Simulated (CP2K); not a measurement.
## Pt: 6 runs along one coordinate

System: Pt (1 atom in the cell).
Method: Kohn-Sham DFT of a periodic cell, PBEsol, GTH-PBE with UZH-TZVP basis, no spin polarisation (CP2K 2026.2).

The 6 runs differ only in the geometry, by an even scaling of the cell at fixed fractional positions. The structure derives from an entry of the Crystallography Open Database.

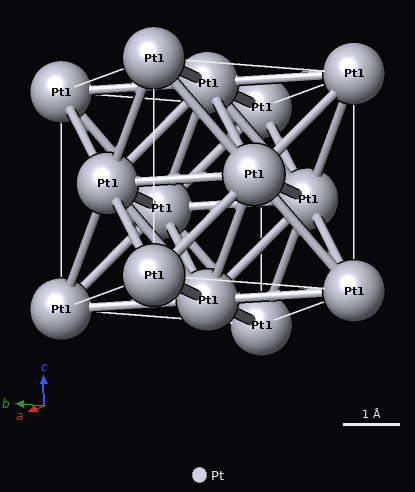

Figure 1. The structure of run 4 (ball-and-stick view of the cell 4 times as large as that of the calculation, set on its symmetry axes, seen at an oblique angle; atoms are numbered from 1 in the order of the input).

### Input of run 4
```
&GLOBAL
  PROJECT pt_eos
  RUN_TYPE ENERGY_FORCE
  PRINT_LEVEL LOW
&END GLOBAL
&FORCE_EVAL
  METHOD QS
  STRESS_TENSOR ANALYTICAL
  &DFT
    BASIS_SET_FILE_NAME BASIS_MOLOPT_UZH
    POTENTIAL_FILE_NAME POTENTIAL_UZH
    WFN_RESTART_FILE_NAME previous-RESTART.kp
    &MGRID
      CUTOFF 450
      REL_CUTOFF 60
      NGRIDS 5
    &END MGRID
    &QS
      METHOD GPW
      EPS_DEFAULT 1.0E-10
    &END QS
    &KPOINTS
      SCHEME MONKHORST-PACK 12 12 12
      GAMMA_CENTERED T
      SYMMETRY T
      SYMMETRY_BACKEND SPGLIB
    &END KPOINTS
    &SCF
      SCF_GUESS RESTART
      EPS_SCF 1.0E-6
      MAX_SCF 100
      ADDED_MOS 11
      CHOLESKY OFF
      EPS_EIGVAL 1.0E-7
      &DIAGONALIZATION ON
        ALGORITHM STANDARD
      &END DIAGONALIZATION
      &MIXING ON
        METHOD BROYDEN_MIXING
        ALPHA 0.4
        BETA 1.5
        NBUFFER 8
      &END MIXING
      &SMEAR ON
        METHOD FERMI_DIRAC
        ELECTRONIC_TEMPERATURE [K] 1160.452
      &END SMEAR
    &END SCF
    &XC
      &XC_FUNCTIONAL
        &GGA_X_PBE_SOL
        &END GGA_X_PBE_SOL
        &GGA_C_PBE_SOL
        &END GGA_C_PBE_SOL
      &END XC_FUNCTIONAL
    &END XC
    &PRINT
      &KPOINTS ON
      &END KPOINTS
      &MULLIKEN ON
      &END MULLIKEN
      &MO ON
        ENERGIES T
        OCCUPATION_NUMBERS T
        &EACH
          QS_SCF 0
        &END EACH
        ADD_LAST NUMERIC
      &END MO
    &END PRINT
  &END DFT
  &SUBSYS
    &CELL
      A 2.7914970182 0.0000000000 0.0000000000
      B 1.3957485090 2.4175073323 0.0000000000
      C 1.3957485090 0.8058357775 2.2792477710
      PERIODIC XYZ
    &END CELL
    &COORD
      SCALED
      Pt  0.0000000000 0.0000000000 0.0000000000
    &END COORD
    &KIND Pt
      BASIS_SET TZVP-MOLOPT-PBE-GTH-q18
      POTENTIAL GTH-PBE-q18
    &END KIND
    &PRINT
      &ATOMIC_COORDINATES ON
      &END ATOMIC_COORDINATES
      &CELL ON
      &END CELL
    &END PRINT
  &END SUBSYS
  &PRINT
    &FORCES ON
    &END FORCES
    &STRESS_TENSOR ON
    &END STRESS_TENSOR
  &END PRINT
&END FORCE_EVAL
```

Command:
```bash
OMP_NUM_THREADS=2 cp2k.psmp -i pt_eos.inp -o pt_eos.out
```

Run 2 differs from it as follows:
```diff
-      A 2.7914970182 0.0000000000 0.0000000000
-      B 1.3957485090 2.4175073323 0.0000000000
-      C 1.3957485090 0.8058357775 2.2792477710
+      A 2.7356520318 0.0000000000 0.0000000000
+      B 1.3678260158 2.3691441554 0.0000000000
+      C 1.3678260158 0.7897147185 2.2336505305
```

### Results, with one run withheld

| run | volume per atom (Å³) | free energy per atom, from the lowest run given (meV) | pressure (GPa) |
| --- | --- | --- | --- |
| 1 | 14.175 | 51.59 | 21.35 |
| 2 | 14.477 | ? | ? |
| 3 | 14.778 | 0.75 | 6.29 |
| 4 | 15.381 | 0.00 | −5.39 |
| 5 | 15.683 | 14.77 | −10.20 |
| 6 | 15.985 | 38.04 | −14.42 |

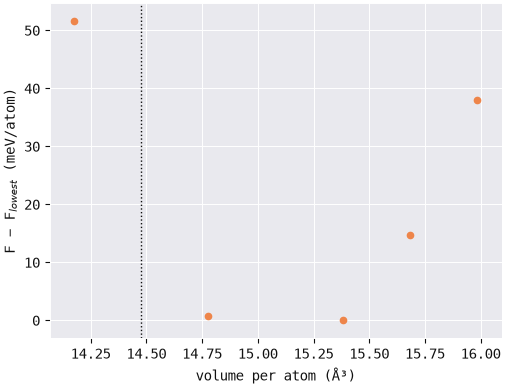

Figure 2. Free energy per atom of the runs given; the dotted line marks run 2.

Estimate the energy of run 2 from the others.

A cubic polynomial in V^(−2/3) (the Birch–Murnaghan form), fitted to the 5 runs given, misses them by under 0.01 meV per atom. With x = V^(−2/3) − 0.16313 Å⁻², it reads F = −4.5841 − 1547.5 x + 1.1368e+06 x² + 5.0553e+06 x³ (meV per atom). At run 2 it gives 19.04 meV per atom, and the run itself gives 19.09. The slope of the fit gives a pressure −dF/dV of 13.33 GPa there, and the run prints 13.34 GPa. The fit has its minimum at 15.083 Å³ per atom, where V d²F/dV² gives 291 GPa: the bulk modulus at this level, since symmetry fixes the shape and the positions.

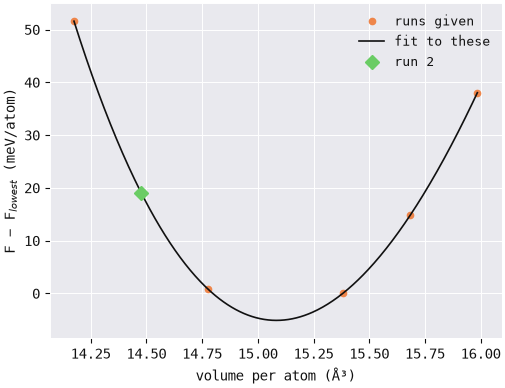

Figure 3. The fit and the withheld run.

### Some lines of the output (run 2)
```
[...]
 CELL| Volume [angstrom^3]:                                            14.476633
 CELL_REF| Volume [angstrom^3]:                                        14.476633
                        Smear method:                                FERMI_DIRAC
  Step     Update method      Time    Convergence         Total energy    Change
  Fermi energy:                                                 0.62668213818780
  Total energy:                                              -120.09237729835584
  Total energy (extrapolated to T->0):                       -120.09148018979575
 MO| E(Fermi):            0.626682 a.u.         17.052888 eV
```

Notes: Spin–orbit coupling is left out, which matters for Pt.

Time and hardware: 6 timed runs behind this (PBEsol single point) needed 50 to 59 s of wall time each (median 55 s), on 2 threads of Arm Neoverse V2. The hosts were shared with other jobs, which can slow a run.
